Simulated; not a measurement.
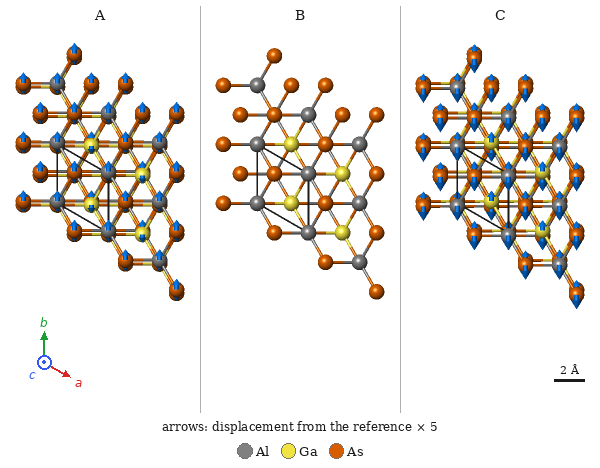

Solid AlGaAs$_{2}$ (R3m): a normal mode at the zone centre (one arbitrary combination within a set of 2 degenerate modes) is frozen in with the cell fixed, the amplitude being the largest displacement of an atom. Style: ball-and-stick. Shown: the conventional cell (3 times the calculation's cell), repeated 2 × 2 × 1 with one cell outlined, along the c axis. Blue arrows: displacements from the reference. Lengths and directions refer to the drawn axes.

Theory: DFT r2SCAN, scalar-relativistic, plane waves, PAW. (plane-wave cutoff 500 eV; k-point mesh 12 × 12 × 12; occupations gaussian; smearing width 0.05 eV; no spin polarisation). Energies (free energies at the smearing named) are counted from the cell as listed in its source, which wasn't relaxed.

> Order these geometries by energy, lowest first.

Lowest first: B (the amplitude 0.00 Å, 0.0 meV/cell), A (the amplitude 0.15 Å, 36.7 meV/cell), C (the amplitude −0.20 Å, 66.2 meV/cell). Over the whole scan: the harmonic wavenumber of the mode is 71 cm⁻¹, a stable vibration. Of the computed points the lowest is at the amplitude 0.00 Å, 0.0 meV/cell. At the ends of the scan the energy is 66.2 meV/cell (−0.20 Å) and 66.2 meV/cell (0.20 Å). The well is symmetric.

Wall time of the runs, where recorded: r2SCAN single point (9 runs, 4 atoms), 82 s to 6.5 min each on 1 to 2 threads; r2SCAN phonon run, 6.5 min on 2 threads. They ran on AMD EPYC (Zen 3) or Intel Xeon 6975P-C (Granite Rapids). Each time covers all that its run computed. The hosts were shared, and the program was a development build.
